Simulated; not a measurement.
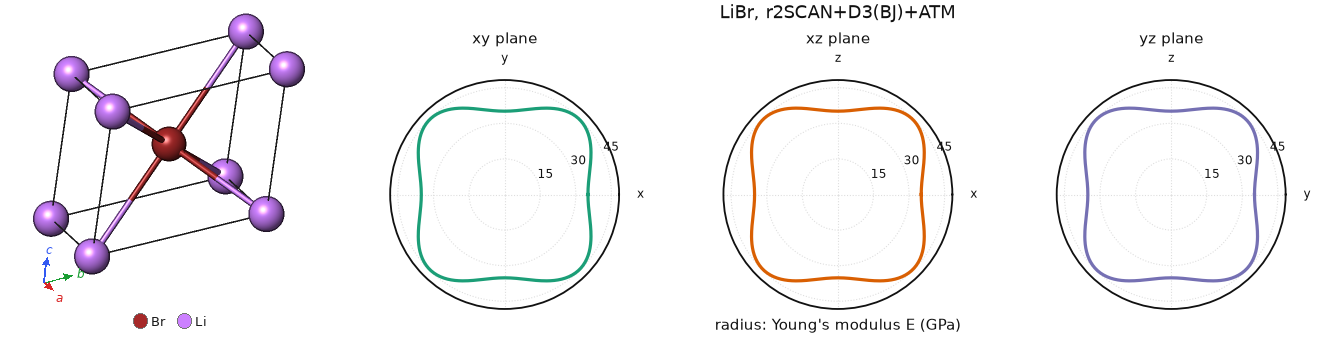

The plot gives the computed Young's modulus as a function of direction in the xy, xz and yz planes for LiBr, space group Fm-3m (No. 225). The cell is drawn beside the plot.

Structure:
```xyz
2
Lattice="0.0000 2.7506 2.7506 2.7506 0.0000 2.7506 2.7506 2.7506 0.0000" Properties=species:S:1:pos:R:3 pbc="T T T"
Br    2.7506    2.7506    2.7506
Li    0.0000    0.0000    0.0000
```

Calculation: plane-wave DFT, no spin polarisation; elastic constants in Voigt order on the axes of the given cell. Level: r2SCAN with D3(BJ)+ATM.

```tsv
setting	value
k mesh	5×5×5
occupations	fixed
potentials	built-in PAW polarizable
wave cutoff	500 eV
density cutoff	2000 eV
program settings	xc grid level 4, xc grid task forces
```

Question: Between which limits does E lie over all directions?

Answer: Over all directions E runs from 35 to 49 GPa, a ratio of 1.40.

Question: What is E along the Cartesian axes and along their diagonal?

Answer: E is 35 GPa along x, y and z alike, and 49 GPa along the body diagonal x + y + z.

Timing: the run behind this (2 atoms in its input) took 11 s of wall time on one thread of Arm Neoverse V2. Launch command: `dft run input.yaml --threads 1 --pin off --max-ram 2560MiB --backend cpu --events-out ev --progress --plain --runs-dir out`. The host was shared with other jobs. The program was a development build.
